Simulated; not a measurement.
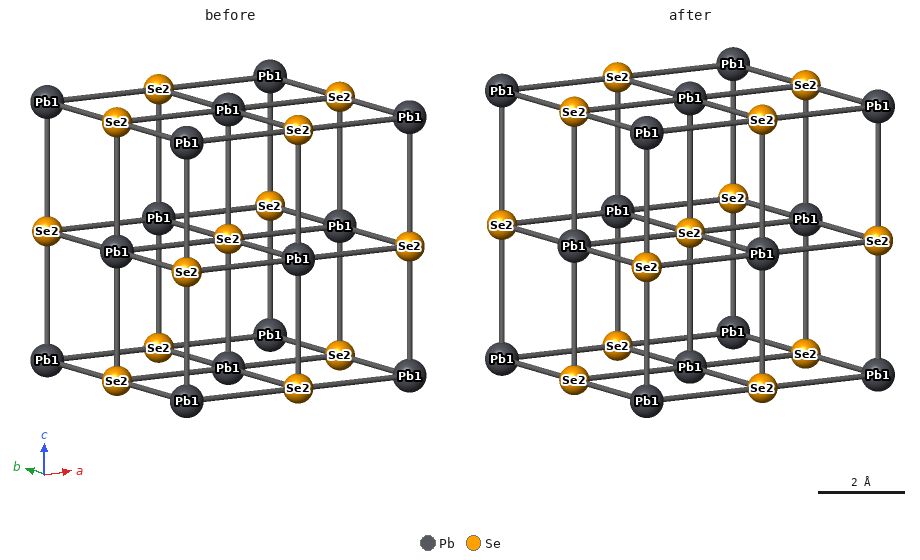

Left: a symmetric starting cell of PbSe (made from another compound by putting Pb in place of Sn). Right: the same structure after one change, at the same scale. A ball-and-stick model of the conventional cell (4 times the calculation's cell), seen from a free direction. Lengths and directions refer to the drawn axes.

The calculation used DFT PBE, scalar-relativistic, plane waves, PAW. Set-up: plane-wave cutoff 420 eV; k-point mesh 10 × 10 × 10; occupations gaussian; smearing width 0.02 eV; no spin polarisation.

**What distinguishes the right structure from the left one?**

All lengths are scaled by +3.8 % (volume +11.8 %), the atoms keeping their fractional coordinates. No relaxation follows. The starting cell wasn't computed here and needn't be at equilibrium, so the pressure needn't be due to the change alone.

**And its effect?**

Near-neighbour distances before and after: Pb–Se 3.059 → 3.175 Å. The space group stays Fm-3m (No. 225). The pressure is −2.6 GPa (not all of it need come from the change, since the unchanged cell can be under pressure at this level too). All forces vanish by symmetry.

Cost: the PBE single point behind this (2 atoms in its input) needed 3.3 s of wall time on one thread (processor not recorded). The program was a development build.
